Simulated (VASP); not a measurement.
# Geometry relaxation, with input and output: GaN (part 2 of 2)

GaN (Fm-3m, 2 atoms in the cell); Kohn-Sham DFT of a periodic cell, BLYP, VASP PAW PBE potentials, recommended (VASP 6.6.1); cutoff 600 eV, 11×11×11 k-mesh, fermi-dirac of 0.05 eV. The structure derives from a Materials Project entry. The run did not end well. The settings of this run were made unusual or wrong on purpose.

Geometry of the input (Å; fractional positions):
```
0.0000  2.1352  2.1352
2.1352  0.0000  2.1352
2.1352  2.1352  0.0000
Ga 0.0000  0.0000  0.0000
N  0.5000  0.5000  0.5000
```

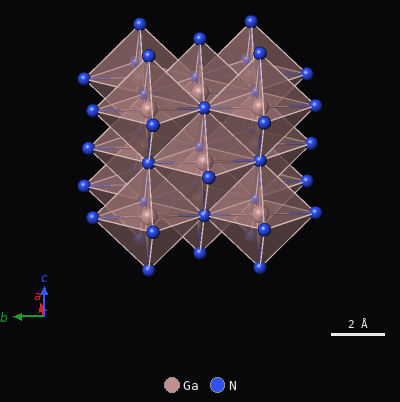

Figure 1. The starting structure (polyhedral view of the cell 4 times as large as that of the calculation, set on its symmetry axes, seen at an oblique angle; polyhedra are completed across the faces of the cell).

Parts of OUTCAR, continued:
```
 Subroutine IBZKPT returns following result:
 ===========================================

 Found     56 irreducible k-points:

 Following reciprocal coordinates:
            Coordinates               Weight
  0.000000  0.000000  0.000000      1.000000
  0.090909  0.000000  0.000000      8.000000
  0.181818  0.000000  0.000000      8.000000
  0.272727  0.000000  0.000000      8.000000
  0.363636  0.000000  0.000000      8.000000
  0.454545  0.000000  0.000000      8.000000
  0.090909  0.090909  0.000000      6.000000
  0.181818  0.090909  0.000000     24.000000
  0.272727  0.090909  0.000000     24.000000
  0.363636  0.090909  0.000000     24.000000
  0.454545  0.090909  0.000000     24.000000
 -0.454545  0.090909  0.000000     24.000000
 -0.363636  0.090909  0.000000     24.000000
 -0.272727  0.090909  0.000000     24.000000
 -0.181818  0.090909  0.000000     24.000000
 -0.090909  0.090909  0.000000     12.000000
  0.181818  0.181818  0.000000      6.000000
  0.272727  0.181818  0.000000     24.000000
  0.363636  0.181818  0.000000     24.000000
  0.454545  0.181818  0.000000     24.000000
 -0.454545  0.181818  0.000000     24.000000
 -0.363636  0.181818  0.000000     24.000000
 -0.272727  0.181818  0.000000     24.000000
 -0.181818  0.181818  0.000000     12.000000
 [... further k-points ...]
   k-points           NKPTS =     56   k-points in BZ     NKDIM =     56   number of bands    NBANDS=     13
   number of dos      NEDOS =    301   number of ions     NIONS =      2
   total plane-waves  NPLWV =  13824
   dimension x,y,z NGX =    24 NGY =   24 NGZ =   24
   dimension x,y,z NGXF=    48 NGYF=   48 NGZF=   48
   ions per type =               1   1
   NGX,Y,Z   is equivalent  to a cutoff of  13.21, 13.21, 13.21 a.u.
   NGXF,Y,Z  is equivalent  to a cutoff of  26.43, 26.43, 26.43 a.u.
 SYSTEM =  unknown system
   PREC   = accura    normal or accurate (medium, high low for compatibility)
   ISTART =      0    job   : 0-new  1-cont  2-samecut
   ICHARG =      2    charge: 1-file 2-atom 10-const
   ISPIN  =      1    spin polarized calculation?
   LNONCOLLINEAR =      F non collinear calculations
   LSORBIT =      F    spin-orbit coupling
   LASPH  =      T    aspherical Exc in radial PAW
   ENCUT  =  600.0 eV  44.10 Ry    6.64 a.u.   6.03  6.03  6.03*2*pi/ulx,y,z
   NELM   =     67;   NELMIN=  2; NELMDL= -5     # of ELM steps
   EDIFF  = 0.1E-06   stopping-criterion for ELM
   LREAL  =      F    real-space projection
   EDIFFG = -.1E-01   stopping-criterion for IOM
   NSW    =     30    number of steps for IOM
   IBRION =      2    ionic relax: 0-MD 1-quasi-New 2-CG
   NFREE  =      1    steps in history (QN), initial steepest desc. (CG)
   ISIF   =      3    stress and relaxation
   ISYM   =      2    0-nonsym 1-usesym 2-fastsym
   POTIM  = 0.5000    time-step for ionic-motion
   TEBEG  =    0.0;   TEEND  =   0.0 temperature during run
   PSTRESS=    0.0 pullay stress
   NELECT =      18.0000    total number of electrons
   NUPDOWN=      -1.0000    fix difference up-down
   EMIN   =  10.00;   EMAX   =-10.00  energy-range for DOS
   EFERMI =   0.00;   METHOD = LEGACY
   ISMEAR =    -1;   SIGMA  =   0.05  broadening in eV -4-tet -1-fermi 0-gaus
   EFERMI_NEDOS =   21; number of points for ismear=-14 and -15
   IALGO  =     53    algorithm
   IMIX   =      4    mixing-type and parameters
     AMIX     =   0.40;   BMIX     =  1.00
     AMIX_MAG =   1.60;   BMIX_MAG =  1.00
  volume/ion in A,a.u.               =       9.74        65.70
  Fermi-wavevector in a.u.,A,eV,Ry     =   1.594814  3.013761 34.605481  2.543431
  Thomas-Fermi vector in A             =   2.692830
   LORBIT       =      0    0 simple, 1 ext, 2 COOP (PROOUT), +10 PAW based schemes
   GGA     = B5    functional components
   LHFCALC =     F    Hartree Fock is set to
   AEXX    =    0.0000 exact exchange contribution
   IVDW    =     0    specifies the selected vdW correction
   LEPSILON=     F    determine dielectric tensor
   LRPA    =     F    only Hartree local field effects (RPA)
 conjugate gradient relaxation of ions
 non-spin polarized calculation
  energy-cutoff  :      600.00
  volume of cell :       19.47
 maximum number of plane-waves:       662
   NGX = 13   NGY = 13   NGZ = 13

 number of electron      18.0000004 magnetization

 Free energy of the ion-electron system (eV)
  ---------------------------------------------------
  ext. energy  EPLUGINS =         0.00000000
  ---------------------------------------------------
  free energy    TOTEN  =       367.65992148 eV

  energy without entropy =      367.66084423  energy(sigma->0) =      367.66038285

 E-fermi : ********     XC(G=0): -13.2789     alpha+bet :-15.7274

 val. band max:       17.7675758975   @ k =   0.3636   0.3636   0.0000
 cond. band min:     -31.7494718987   @ k =   0.3636   0.0000   0.0000
 fundamental gap:    -49.5170477962
 Fermi energy: 691592069.6609562635

 k-point     1 :       0.0000    0.0000    0.0000
  band No.  band energies     occupation
      1     -44.5448      2.00000
      2     -35.1123      2.00000
      3     -17.1092      2.00000
      4      -5.1216      2.00000
      5      -0.9637      2.00000
      6       0.6975      2.00000
      7       4.4018      2.00000
      8       6.3323      2.00000
      9       7.6189      2.00000
     10       0.2380      0.00000
     11      -4.5950      0.00000
     12     -11.0608      0.00000
     13     175.1612      0.00000

 k-point     2 :       0.0909    0.0000    0.0000
  band No.  band energies     occupation
      1     -35.3606      2.00000
      2     -29.7391      2.00000
      3     -13.6827      2.00000
      4      -8.7974      2.00000
      5      -2.7069      2.00000
      6       3.0452      2.00000
      7      11.1924      2.00000
      8      16.6161      2.00000
      9       7.9391      0.00000
     10      -1.5476      0.00000
     11      -8.3558      0.00000
     12      -1.3632      0.00000
     13     112.2047      0.00000

 k-point     3 :       0.1818    0.0000    0.0000
  band No.  band energies     occupation
      1     -44.5761      2.00000
      2     -44.5561      2.00000
      3     -44.5509      2.00000
      4     -30.3290      2.00000
      5      -9.3217      2.00000
      6      -4.9027      2.00000
      7      -2.7353      2.00000
      8      -2.3992      2.00000
      9       6.5391      2.00000
     10       9.4432      2.00000
     11      12.0174      2.00000
     12       3.6957      0.00000
     13      -4.1205      0.00000

 k-point     4 :       0.2727    0.0000    0.0000
  band No.  band energies     occupation
      1     -44.4864      2.00000
      2     -44.1397      2.00000
      3     -20.2846      2.00000
      4     -10.0882      2.00000
      5      -6.7201      2.00000
      6       0.5166      2.00000
      7       8.1866      2.00000
      8       8.9841      2.00000
      9       9.2349      2.00000
     10       2.5411      0.00000
     11      -5.5175      0.00000
     12      -8.6859      0.00000
     13     153.2477      0.00000

 k-point     5 :       0.3636    0.0000    0.0000
  band No.  band energies     occupation
      1     -41.2963      2.00000
      2     -38.1436      2.00000
      3     -11.1080      2.00000
      4      -2.8096      2.00000
      5      -1.9004      2.00000
      6       0.3056      2.00000
      7       1.3800      2.00000
      8       8.7010      2.00000
      9       2.1082      0.00000
     10      -6.6755      0.00000
     11     -16.0884      0.00000
     12     -23.5645      0.00000
     13     -31.7495      0.00000

 [... the levels of 18 k-points are left out ...]

 k-point    24 :      -0.1818    0.1818    0.0000
  band No.  band energies     occupation
      1     -35.8492      2.00000
      2     -25.6248      2.00000
      3     -11.8443      2.00000
      4      -5.9333      2.00000
      5      -0.3395      2.00000
      6       2.9122      2.00000
      7       6.7454      2.00000
      8       8.9671      2.00000
      9       1.4879      0.00000
     10      -4.7801      0.00000
     11     -12.4367      0.00000
     12     -12.2451      0.00000
     13     -20.3353      0.00000

 [... further k-points ...]

------------------------ aborting loop EDIFF was not reached (unconverged)  ----------------------------

  FORCE on cell =-STRESS in cart. coord.  units (eV):
  Direction    XX          YY          ZZ          XY          YZ          ZX
  --------------------------------------------------------------------------------------
  -------------------------------------------------------------------------------------
  Total      -22.2972907    -22.2972907    -22.2972907      0.0000000     -0.0000000      0.0000000
  in kB    -1834.8291998  -1834.8291998  -1834.8291998      0.0000000     -0.0000000      0.0000000
  external PRESSURE =   -1834.8291998 kB  Pullay stress =       0.0000000 kB

 VOLUME and BASIS-vectors are now :
 -----------------------------------------------------------------------------
  energy-cutoff  :      600.00
  volume of cell :       19.47
      direct lattice vectors                 reciprocal lattice vectors
     0.000000000  2.135235000  2.135235000    -0.234166263  0.234166263  0.234166263
     2.135235000  0.000000000  2.135235000     0.234166263 -0.234166263  0.234166263
     2.135235000  2.135235000  0.000000000     0.234166263  0.234166263 -0.234166263

 POSITION                                       TOTAL-FORCE (eV/Angst)
 -----------------------------------------------------------------------------------
      0.00000      0.00000      0.00000        -0.000000     -0.000000     -0.000000
      2.13524      2.13524      2.13524         0.000000      0.000000      0.000000
 -----------------------------------------------------------------------------------
    total drift:                                0.000000     -0.000000     -0.000000

  FREE ENERGIE OF THE ION-ELECTRON SYSTEM (eV)
  ---------------------------------------------------
  free  energy   TOTEN  =       367.6599214803 eV

  energy  without entropy=      367.6607339056  energy(sigma->0) =      367.66032769
```

Command: `mpirun -np 1 vasp_std > vasp.out`.
